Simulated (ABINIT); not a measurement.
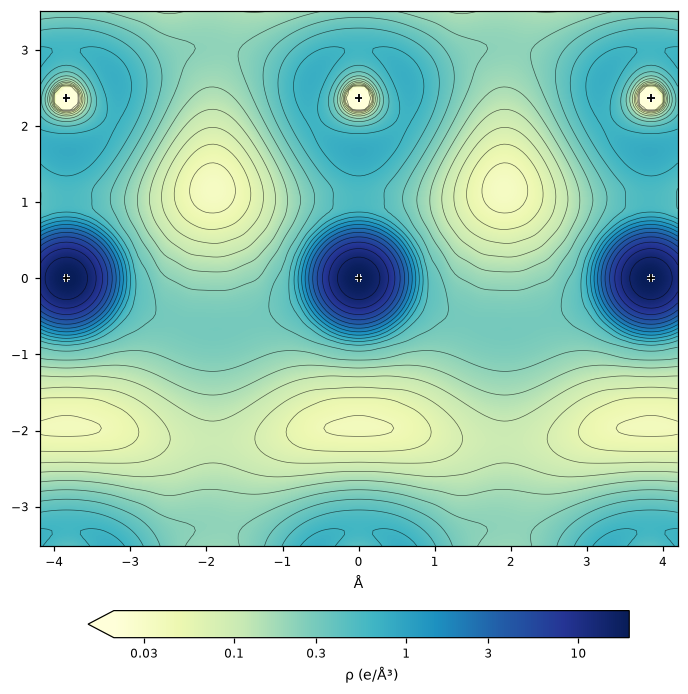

The valence electron density on a plane through atoms (crosses mark nuclei in the plane).

Theory: Kohn-Sham DFT of a periodic cell, PBE, JTH PAW PBE v2.0 (ABINIT 10.8.3).

Candidates:
A. TaN, a = 4.42 Å, b = 4.42 Å, c = 4.42 Å, α = 90.00°, β = 90.00°, γ = 90.00°. Space group Fm-3m; a structure from a database of computed crystals, not necessarily the ambient phase.
B. GaP, a = 3.84 Å, b = 3.84 Å, c = 6.33 Å, α = 90.00°, β = 90.00°, γ = 120.00°. Space group P6₃mc; a structure from a database of computed crystals, not necessarily the ambient phase; computed pressure about 3 GPa in this cell.

Which candidate gave the map?

Candidate B: GaP on the (010) plane of the conventional cell, which holds Ga and P. Ga–P (2.37 Å): ρ is about 0.54 e/Å³ halfway.

Of two timed runs behind this (inputs of 2 to 4 atoms), the shorter took 19 s of wall time and the longer 80 s, on one thread of AMD EPYC 9R14 (Zen 4) or Intel Xeon Platinum 8259CL (Skylake/Cascade Lake). The hosts were shared with other jobs, which can slow a run.
